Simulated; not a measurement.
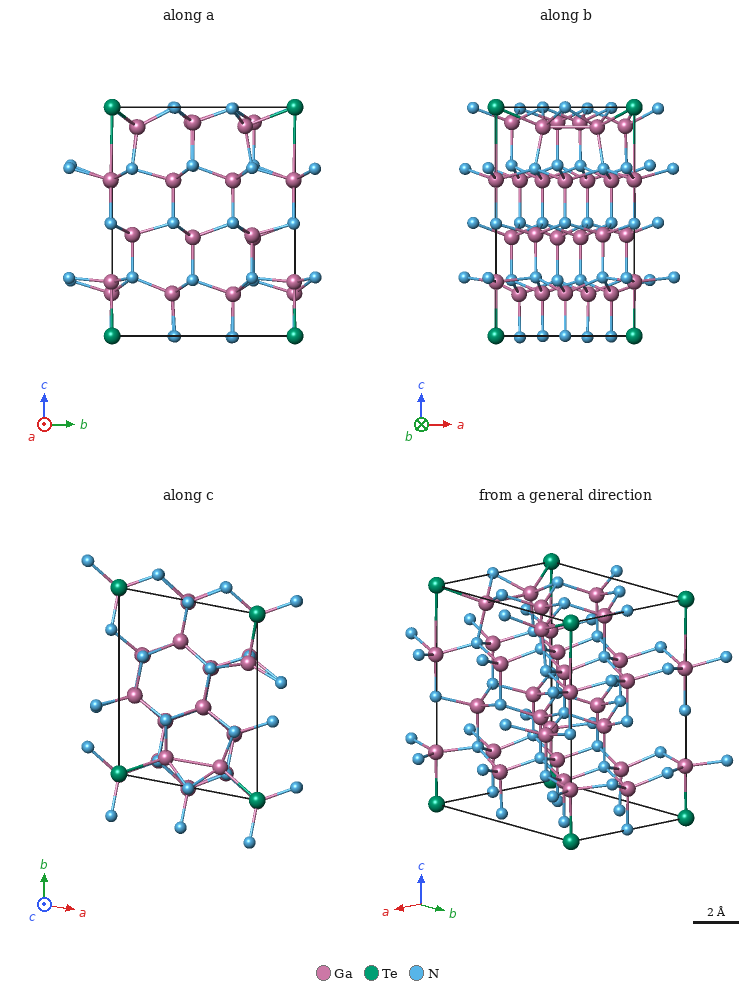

A ball-and-stick rendering, viewed along the a axis, along the b axis, along the c axis and from a general direction. The lines enclose the cell (the run's own, in a reduced setting); boundary atoms appear with their images. Some atoms of the next cells are drawn as well.

The composition is Ga$_{24}$TeN$_{23}$.

Which atoms are bonded to N?

Four Ga at about 1.9 to 2.0 Å.

What kind of network do the bonds form?

The bonds build a three-dimensional framework.

The structure comes from a structure as deposited in the Crystallography Open Database, repeated into a supercell with a point defect put in. The atoms were relaxed in a fixed cell with the program, DFT, PBE, plane-wave PAW, scalar-relativistic.

At this level of theory the run's own cell isn't at rest (compressed, at 17 GPa), so its distances can differ from those at equilibrium, the more so the softer the solid.

Cost: the run behind this (48 atoms in its input) took 24 min of wall time on 4 threads of Arm Neoverse V2, with a peak memory of 5.6 GiB. The host was shared, and the program was a development build.
